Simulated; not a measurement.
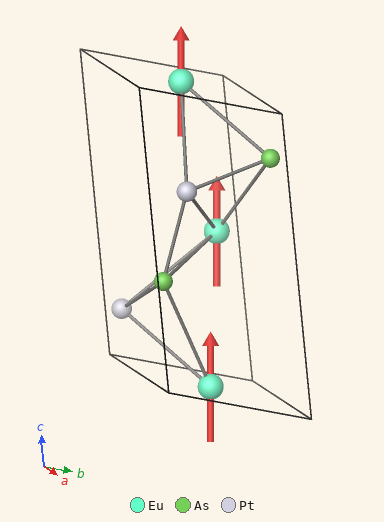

This ball-and-stick model is shown slightly off an axis. The wireframe shows the cell (the run's own, in a reduced setting). Arrows are the site magnetic moments above 0.25 μB (those induced on non-metal atoms are left out); longer means larger, and red and blue are up and down (without spin-orbit coupling the axis itself is arbitrary).

This is the state reached for EuAsPt. Method used: unnamed code, DFT PBE, scalar-relativistic, plane waves, PAW. It ran with a basis cut at 420 eV, k-points about 0.21 Å⁻¹ apart, Gaussian smearing of 0.05 eV, collinear spins.

> Name the magnetic order and give the moments.

Ferromagnetic (within this cell). Site moments: 2 Eu +6.7 μB. The net spin moment of the whole cell is 13.5 μB.

The structure was taken from a structure listed in the Materials Project. The cell was then strained or its atoms displaced on purpose. It went into a calculation with the program.

Run time: the PBE single point behind this (6 atoms in its input) took 77 s of wall time on 4 threads of AMD EPYC 9R45 (Zen 5), with a peak memory of 3.1 GiB. The host was shared with other jobs. The program was a development build.
